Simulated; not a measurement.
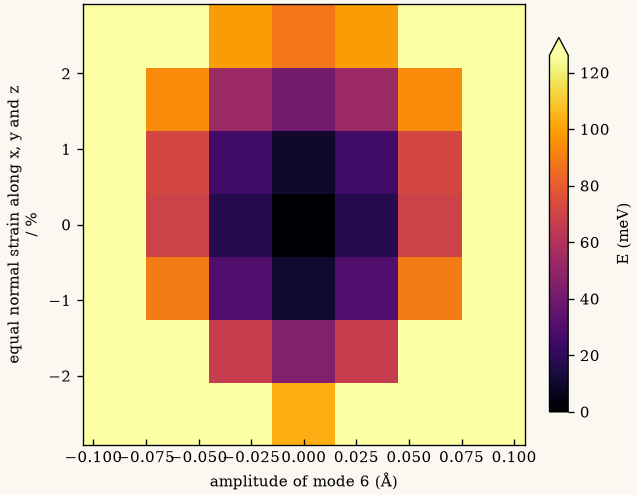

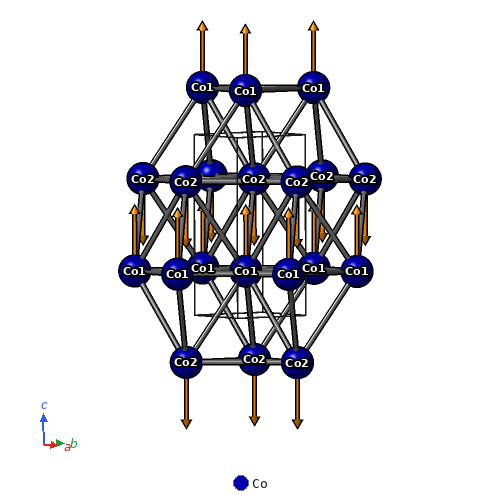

Energy landscape of Co (P6_3/mmc, No. 194; 2 atoms in the cell). The energy is mapped over a normal mode and a strain (zone-centre modes of the 2-atom cell of this scan) (x along [1 0 0], y along [1 2 0], z along [0 0 1] of the conventional cell). The first coordinate is: amplitude of mode 6 (291 cm⁻¹), largest displacement in the unstrained cell; the second: equal normal strain along x, y and z. Nothing is relaxed (the pattern is fixed in fractional coordinates). The grid has 7 × 7 points; 28 points were computed and 21 follow by symmetry. Points are written as (first, second). Energies: meV per cell, counted from the lowest grid point. The electronic state followed may not be the lowest one. All numbers below come from an electronic-structure code, DFT LDA, scalar-relativistic, plane waves, PAW. Settings: cutoff 520 eV, k-mesh 21×21×12 in the order of the run's cell vectors, gaussian smearing 0.15 eV, spin-polarised.

Drawn: one coloured cell a grid point, one colour for all values above the top of the scale. The second picture is the structure at the lowest point

What does the map say about the system?

The lowest grid point is at (0.00 Å, 0.00 %). It is the only kind of minimum in the scanned range. The highest grid point, (−0.09 Å, −2.50 %), lies 334 meV above the lowest.

Grid values (meV):

```tsv
second ↓, first →	−0.09	−0.06	−0.03	0.00	0.03	0.06	0.09
2.50	201	134	98	88	98	134	201
1.67	171	94	53	40	53	94	171
0.83	158	72	25	10	25	72	158
0.00	166	70	17	0	17	70	166
−0.83	197	90	30	11	30	90	197
−1.67	252	134	67	45	67	134	252
−2.50	334	203	128	103	128	203	334
```

Each point was launched as `dft run input.yaml --threads 2 --pin off --max-ram 4096MiB --backend cpu --events-out ev --progress --plain --runs-dir out`. Time for the 28 points that were run: 23 min on 2 threads of Arm Neoverse N1, with other jobs on the host.

PAW datasets: the set soft_1.
